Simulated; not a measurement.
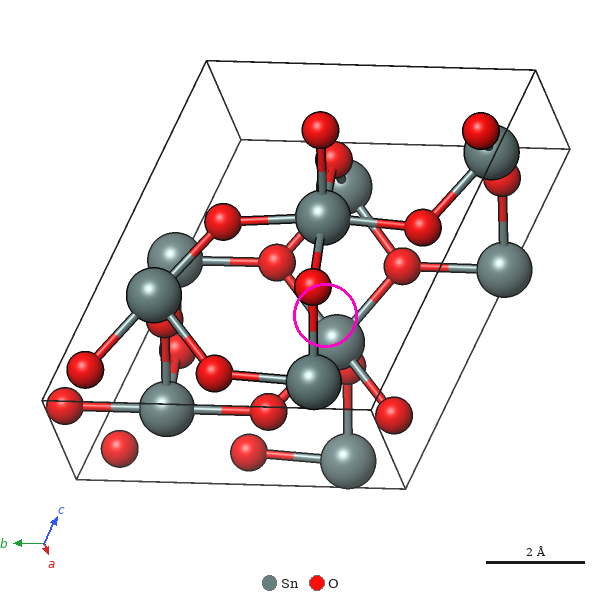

Ball-and-stick drawing of the structure, looking from a general direction. One supercell is framed, with atoms on its boundary repeated. The host is SnO₂, in a cell of 24 sites, and the cell carries a charge of +1. A ring marks the defect's site.

Question: Spot the defect.

Answer: An oxygen vacancy. Around the empty site lie three Sn and one O at about 2.2 to 2.5 Å.

Method used: DFT PBE, scalar-relativistic, plane waves, PAW. It ran with wavefunction cutoff 420 eV, a 3×3×3 k-point mesh, Gaussian smearing of 0.01 eV, collinear spins.

Question: Does the defect leave unpaired spin?

Answer: Yes, a net moment of 0.1 μB per cell in this solution, though bands are partly filled on the k-mesh, so it needn't be a moment of the defect.

The atoms were relaxed in the host's cell with DFT PBE, scalar-relativistic, plane waves, PAW.

Cost: the PBE relaxation behind this (23 atoms in its input) needed 2.6 min (wall time) on 4 threads of Arm Neoverse V1, with a peak memory of 1.5 GiB. The machine was shared with other jobs. The program was a development build.
